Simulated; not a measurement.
**ScS: density, localisation and related maps**

The calculation's input:

```
crystal:
  lattice: { a: 5.5649048, b: 5.5649048, c: 5.5649048, alpha: 90.0, beta: 90.0, gamma: 90.0 }
  space_group: 225
  reduce_to_primitive: true
  atoms:
    - { symbol: Sc, wyckoff: "4b", position: [0.5, 0.0, 0.0] }
    - { symbol: S, wyckoff: "4a", position: [0.0, 0.0, 0.0] }
hamiltonian:
  xc: { exchange: pbe, correlation: none }
  pseudopotentials: { kind: paw, source: dft }
  dispersion: d3bj
kpoints:
  mp_grid: { grid: [9, 9, 9] }
scf:
  occupations: { method: fermi_dirac, width: 0.05 }
output:
  forces: true
  stress: true
  eigenvalues: true
  write_density: true
  write_potential: true
  elf: true
  volumetric_format: npy
```

Command:

```sh
dft run input.yaml --threads 1 --pin off --max-ram 2560MiB --backend cpu --events-out ev --progress --plain --runs-dir out
```

Below, planes, directions and counts refer to the conventional cell (a = 5.56 Å, b = 5.56 Å, c = 5.56 Å, α = 90.00°, β = 90.00°, γ = 90.00°).

Space group Fm-3m; computed pressure about −6 GPa in this cell.

All numbers below come from an electronic-structure code Kohn-Sham DFT of a periodic cell, exchange-only PBE with D3(BJ), built-in PAW earlier set.

Core electrons are frozen (PAW), and the valence fields are smoothed inside the atomic spheres.

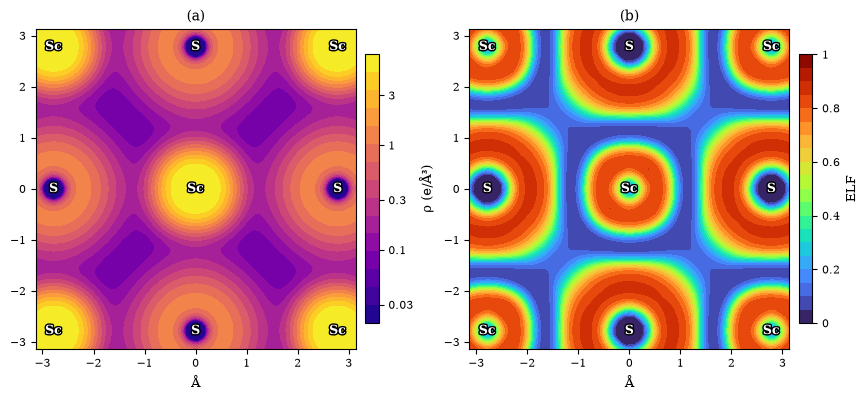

Figure 1. (a) valence charge density (pseudo); (b) electron localisation function on the (010) plane of the conventional cell.

Q: What do the fields say about this system?

A: The plane passes through Sc and S nuclei.
Sc–S (2.78 Å): ρ at the midpoint is about 0.22 e/Å³, with its minimum of 0.19 e/Å³ about 1.3 Å from Sc; the ELF peaks at about 0.85 in the valence shell of S, 0.9 Å from its nucleus, and is about 0.30 at the midpoint.
Between the atoms the lowest density in this plane is 0.07 e/Å³.
The features right at Sc lie inside the PAW spheres, where the map follows smoothed inner orbitals and isn't to be read closely.

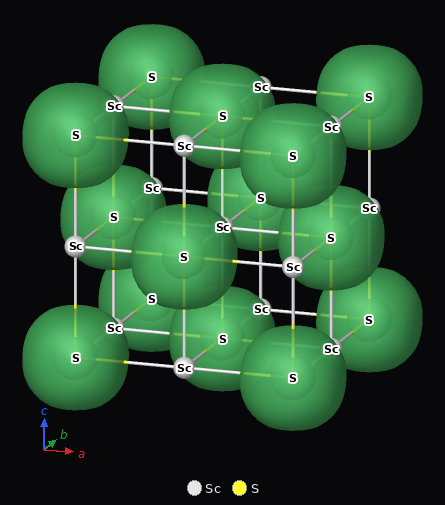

Figure 2. Isosurface of the electron localisation function at 0.65 (green), seen slightly off an axis. Core shells and regions of very low density are left out. Sticks mark near contacts.

Q: Identify the bonds, lone pairs and shells in this picture.

A: The surface consists of four regions wrapped around S (the valence shell of each), counted in one cell of 8 atoms. Regions shared between cells count once.

Q: Does the calculation make it a metal, or give it a gap?

A: It is metallic or semimetallic at this level of theory: no gap opens.

Cost: the run behind this (2 atoms in its input) took 4.2 s of wall time on one thread of Arm Neoverse V1, with a peak memory of 0.33 GiB. The host was shared, so the time is rough. The program was a development build.
